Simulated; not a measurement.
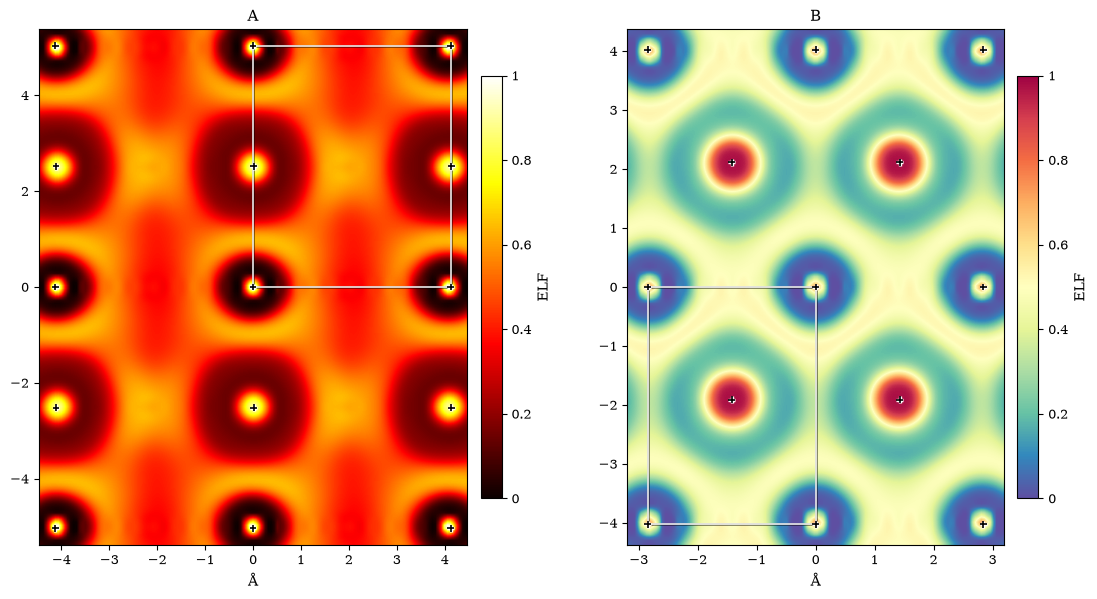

The ELF of 2 systems, each on a plane through atoms (crosses mark nuclei in the plane).

These are results of DFT PBE, scalar-relativistic, plane waves, PAW, not measurements.

System 1: AlNi, the (011̄) plane of the conventional cell. Space group P4mm; a point of a scan over the structure, not its minimum; changed on purpose from its base cell (mode 6 frozen in at -0.100 Å, equal normal strain along x, y and z -0.0167); not relaxed (largest force 1.0 eV/Å); computed pressure about 10 GPa in this cell; computed without spin polarisation; PAW files of the earlier set (soft_1).

```
CELL_PARAMETERS angstrom
2.84442 0.00000 0.00000
0.00000 2.84442 0.00000
0.00000 0.00000 2.84442
ATOMIC_POSITIONS crystal
Al 0.00000 0.00000 0.96543
Ni 0.50000 0.50000 0.51589
```

System 2: Al₂Cu, the (110) plane of the conventional cell. Space group Pmm2; a point of a scan over the structure, not its minimum; a cell that goes back to a database of computed crystals (as listed there, or changed since), not necessarily the ambient phase; not relaxed (largest force 1.2 eV/Å); computed without spin polarisation; PAW files of the earlier set (soft_1).

```xyz
3
Lattice="0.0000 0.0000 2.8847 4.1212 0.0000 0.0000 0.0000 4.1212 0.0000" Properties=species:S:1:pos:R:3 pbc="T T T"
Al    2.0606    0.0242    1.4424
Al    0.0000    1.9541    1.4424
Cu    0.0000    0.0349    0.0000
```

**Match each panel to its system.**

Panel A is system 2, Al₂Cu: the plane holds Al and Cu. Al–Cu (2.52 Å): the ELF peaks at about 0.65 between the atoms. Panel B is system 1, AlNi: the plane holds Al and Ni. Al–Ni (2.38 Å): the ELF is about 0.40 at the midpoint.

Of two timed runs behind this (PBE single point; inputs of 2 to 3 atoms), the shorter needed 22 s of wall time and the longer 41 s, on 2 threads of Arm Neoverse N1. Launch command: `dft run input.yaml --threads 2 --pin off --max-ram 4096MiB --backend cpu --events-out ev --progress --plain --runs-dir out`. The hosts were shared with other jobs. The program was a development build.
